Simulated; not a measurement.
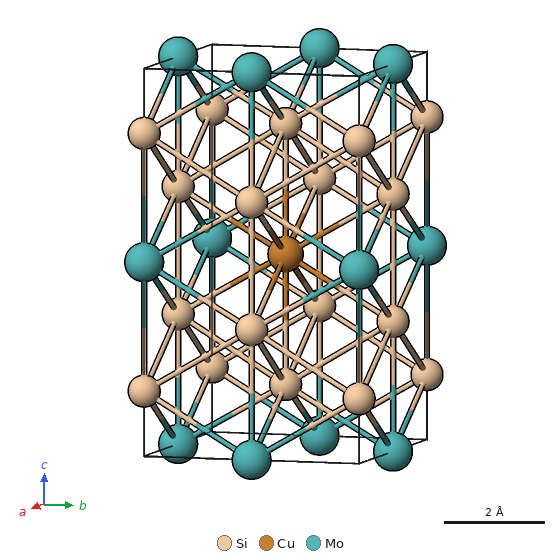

This ball-and-stick model is shown slightly off an axis. Lines trace the edges of the supercell. The host is Si2Mo, in a cell of 12 sites, and the cell is neutral.

What kind of defect was put in?

Answer. Copper on a molybdenum site (a substitutional impurity). It is bonded to ten Si at about 2.6 Å. Some metal-metal contacts may not be counted.

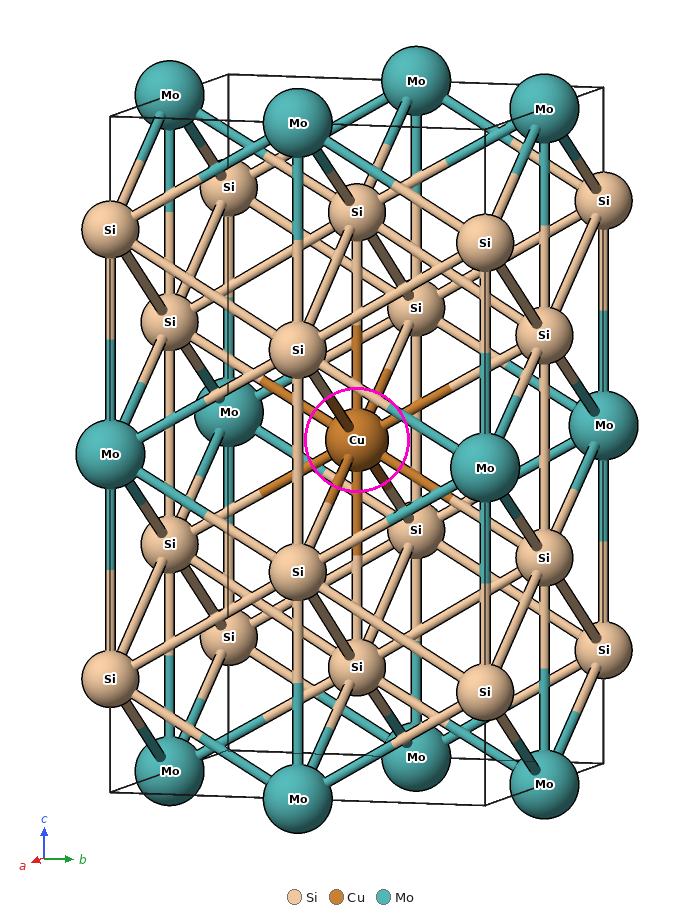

The same cell with a ring at the defect's site.

The atoms were relaxed in the host's cell with DFT PBE, scalar-relativistic, plane waves, PAW.

The PBE relaxation behind this (12 atoms in its input) needed 14 s (wall time) on 4 threads of Intel Xeon at 2.5 GHz (Skylake/Cascade Lake), with a peak memory of 0.65 GiB. The machine was shared, and the program was a development build.
